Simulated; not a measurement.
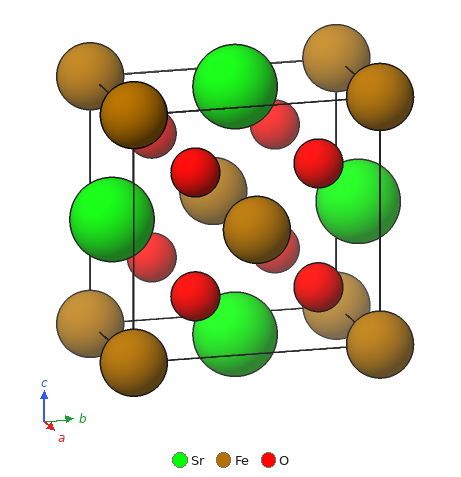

View slightly off an axis, drawn as a spheres-only model. The cell (the run's own, in a reduced setting) is drawn as a box.

```
CELL_PARAMETERS angstrom
0.00000 0.00000 -3.43676
-3.94736 -3.94736 0.00000
-3.94736 3.94736 0.00000
ATOMIC_POSITIONS crystal
Sr 0.50000 0.00000 0.50000
Sr 0.50000 0.50000 0.00000
Fe 0.00000 0.00000 0.00000
Fe 0.00000 0.50000 0.50000
O 0.00000 0.75000 0.75000
O 0.00000 0.25000 0.25000
O 0.00000 0.75000 0.25000
O 0.00000 0.25000 0.75000
```

All computed values are from DFT, PAW plane waves, r2SCAN+U. Settings: plane waves up to 500 eV, k-points about 0.28 Å⁻¹ apart, cold smearing of 0.21 eV, U = 6.45 eV and J = 0.96 eV on Fe d, collinear spins. The state is antiferromagnetic.

### List the Bader charges.

Sr +1.57 e; Fe +1.29 e; O -1.43 e. The transfer is large, as in an ionic solid.

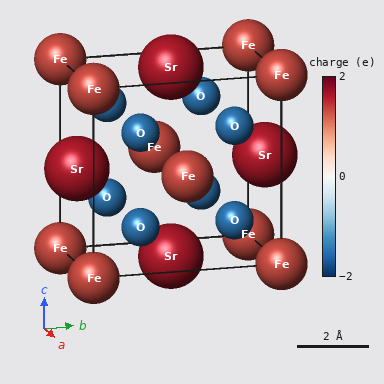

The atoms coloured by those charges.

The picture shows a structure as deposited in the Crystallography Open Database, scaled to 96.8 % of the listed volume; the geometry isn't optimised. The program was used for an electronic-structure calculation on it.

At this level of theory the cell isn't at rest (compressed, at 8 GPa), so its distances can differ from those at equilibrium, the more so the softer the solid, and its magnetic state may change on relaxation.

Run time: the run behind this (8 atoms in its input) needed 2.5 min of wall time on one thread (processor not recorded). The program was a development build.
